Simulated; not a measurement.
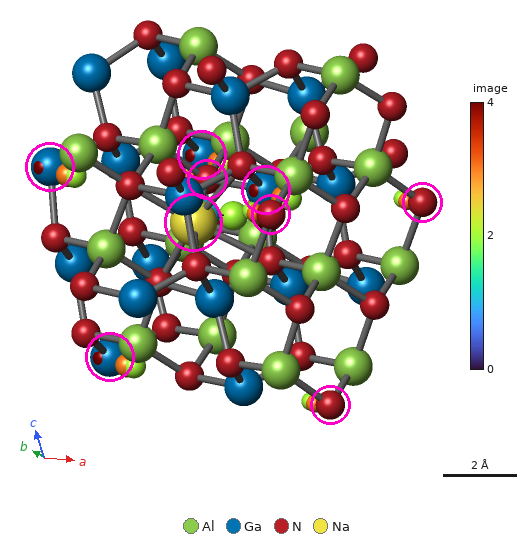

A nudged-elastic-band calculation for a defect cell of composition NaAl₄Ga₄N₈ (cell charge +1) (17 atoms in the cell). Images are numbered from 0 (start) to 4 (end). The start is drawn whole; smaller spheres mark the moving atoms (Ga, N, Na) in the later images, joined by lines and coloured by the number of the image. Style: ball-and-stick. Shown: the atoms within 5.8 Å of the middle of the path, from a free direction. The atoms that move most are ringed. Bonds to atoms that aren't drawn are left out.

The calculation used DFT PBE, scalar-relativistic, plane waves, PAW. Set-up: plane-wave cutoff 420 eV; k-point mesh 2 × 2 × 2; Gaussian smearing 0.02 eV; 3 movable images; climbing image.

Q: Describe the path and its energy.

A: The Na atom travels furthest, 3.17 Å from end to end, along [1 1 0], on a path that bends up to 0.21 Å away from the straight line. At the highest image its nearest neighbour (N) is 1.97 Å away, against 2.12 Å at the start, and the surrounding atoms stand up to 1.01 Å off the mean of their end positions. The two ends have the same energy, and the highest point, image 2, lies 2.04 eV above the start. The band converged in 20 iterations, with a climbing image at the top.

Limits of the set-up: the periodic images lie only 6.0 Å apart, so the values are limited by the cell's size; the cell is charged, on a uniform background, and energies carry no finite-size correction.

A run of the PBE path search behind this (17 atoms in its input) took 89 s of wall time on 4 threads of Intel Xeon Platinum 8488C (Sapphire Rapids), with a peak memory of 0.85 GiB. The command was `dft run input.yaml --threads 4 --pin off --max-ram 8192MiB --backend cpu --events-out ev --progress --plain --runs-dir out`. The host was shared, so the time is rough. The program was a development build.
